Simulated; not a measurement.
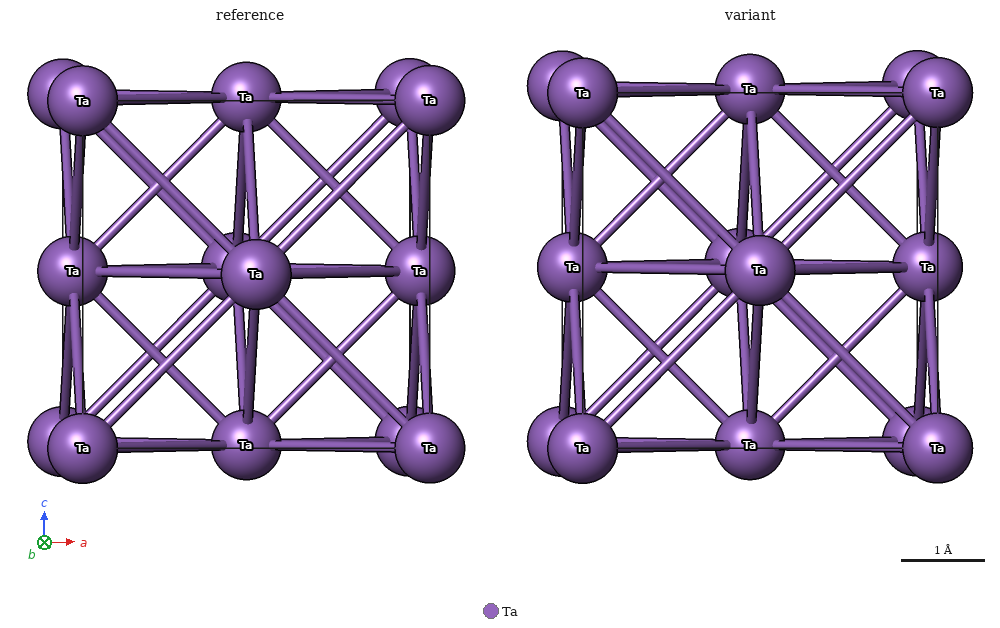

Left: a symmetric starting cell of Ta. Right: the same structure after one change, at the same scale. The picture is a ball-and-stick view of the conventional cell (4 times the calculation's cell), seen from a free direction. Lengths and directions refer to the drawn axes.

The calculation used DFT LDA, scalar-relativistic, plane waves, PAW. Set-up: plane-wave cutoff 420 eV; k-point mesh 18 × 18 × 18; occupations gaussian; smearing width 0.1 eV; no spin polarisation.

What distinguishes the right structure from the left one?

Answer. All lengths are scaled by +2.3 % (volume +6.9 %), the atoms keeping their fractional coordinates. No relaxation follows. The starting cell wasn't computed here and needn't be at equilibrium, so the pressure needn't be due to the change alone.

How do the computed properties respond?

Answer. Near-neighbour distances before and after: Ta–Ta 2.984 → 3.051 Å. The space group stays Fm-3m (No. 225). The pressure is −20.7 GPa (not all of it need come from the change, since the unchanged cell can be under pressure at this level too). All forces vanish by symmetry.

Timing: the LDA single point behind this took 3.4 s (wall time) on one thread (processor not recorded). The program was a development build.
